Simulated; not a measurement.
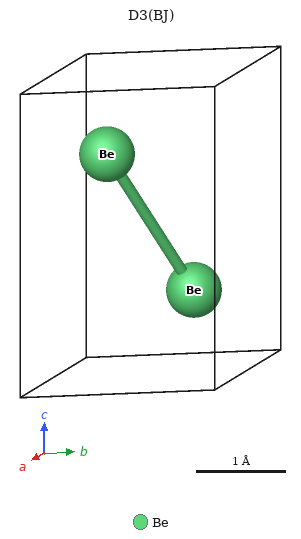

Solid Be (set up in P6_3/mmc), relaxed (cell and atoms) with several dispersion corrections. The picture shows the result with D3(BJ). Style: ball-and-stick. Shown: the cell of the calculation, slightly off an axis.

Computed with an electronic-structure code: PBEsol, built-in PAW. (plane-wave cutoff 420 eV; k-point mesh 13 × 13 × 8; occupations fermi-dirac; smearing width 0.05 eV; no spin polarisation; cell and atoms relaxed; force threshold 0.01 eV/Å)

```json
{"dispersion correction": "D3(BJ)", "volume (Å³/atom)": "7.492", "a (Å)": "2.225", "c (Å)": "3.495"}
{"dispersion correction": "D4", "volume (Å³/atom)": "7.767", "a (Å)": "2.253", "c (Å)": "3.533"}
{"dispersion correction": "D3(BJ)-ATM", "volume (Å³/atom)": "7.582", "a (Å)": "2.234", "c (Å)": "3.508"}
{"dispersion correction": "none", "volume (Å³/atom)": "?", "a (Å)": "?", "c (Å)": "?"}
```

**Fill in the missing row.**

With none the volume is the largest of the series, above D4 (7.767). The calculation gives 7.846 Å³/atom (a = 2.261 Å, c = 3.543 Å). In order of volume: D3(BJ) < D3(BJ)-ATM < D4 < none; the spread is 4.7 %.

Whether another phase lies lower wasn't checked.

Cost: 4 timed runs behind this (inputs of 2 atoms) needed 3 to 5.6 s of wall time each, on 2 threads of Arm Neoverse V1. Of these: PBEsol cell relaxation, 3 s; PBEsol+D3(BJ) cell relaxation, 3.1 s; PBEsol+D4 cell relaxation, 5.5 s. The times give a sense of scale, and aren't a controlled comparison. The hosts were shared, and the program was a development build.
